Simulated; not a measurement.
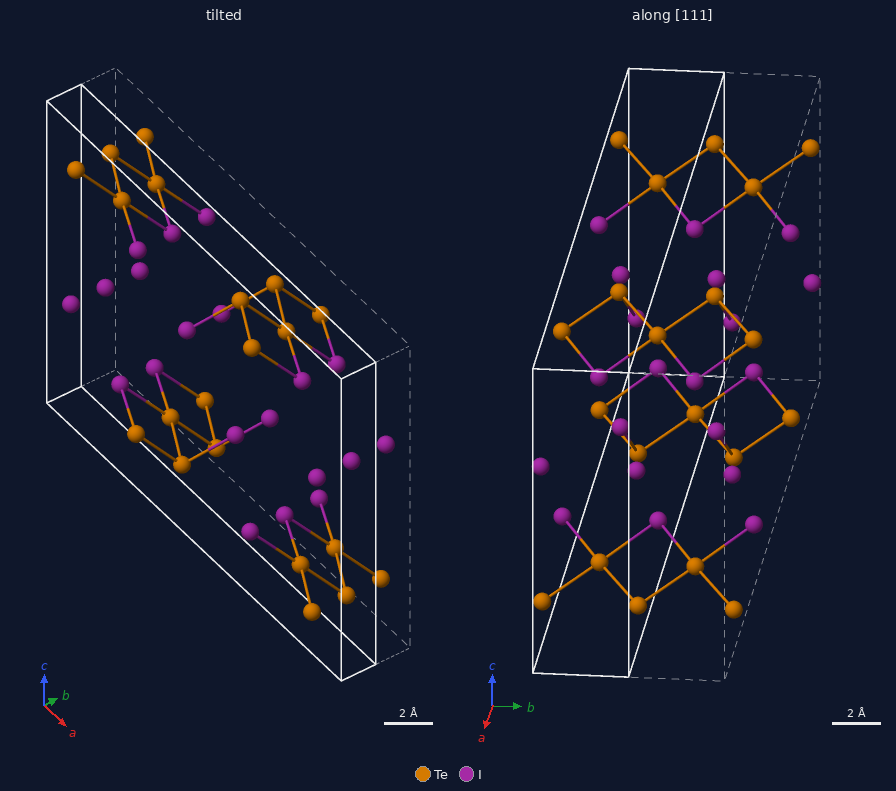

An orthographic ball-and-stick view of the structure, slightly off an axis and along [111]. The drawing covers 1×2×1 cells, and the solid lines enclose one conventional unit cell. Cell: a = 17.411 Å, b = 4.277 Å, c = 13.054 Å, α = 90.00°, β = 130.02°, γ = 90.00°.

What is this?

Formula: TeI. Space group C2/m (No. 12), lattice base-centred monoclinic. Atoms per cell: 16 (8 Te, 8 I). Te takes two kinds of site: 4i with two Te and two I in a square planar arrangement (about 3.0 Å to Te, 3.1 Å to I); 4i with two Te and one I in a trigonal pyramidal arrangement (about 3.0 Å to Te, 2.8 Å to I). I takes two kinds of site: 4i with two Te in a bent arrangement at about 3.1 Å; 4i with one Te at about 2.8 Å. The bonds build TeI chains along [010].

The initial geometry was a structure listed in the Materials Project. Earlier steps of the study may have refined or changed the cell and positions. It was run through an electronic-structure code as a DFT input.

The run behind this (8 atoms in its input, 3 SCF iterations) needed 74 s (wall time) on 2 threads of Arm Neoverse V1. Command: `dft run input.yaml --threads 2 --pin off --max-ram 5120MiB --backend cpu --events-out ev --progress --plain --runs-dir out`. The host was shared, and the program was a development build.
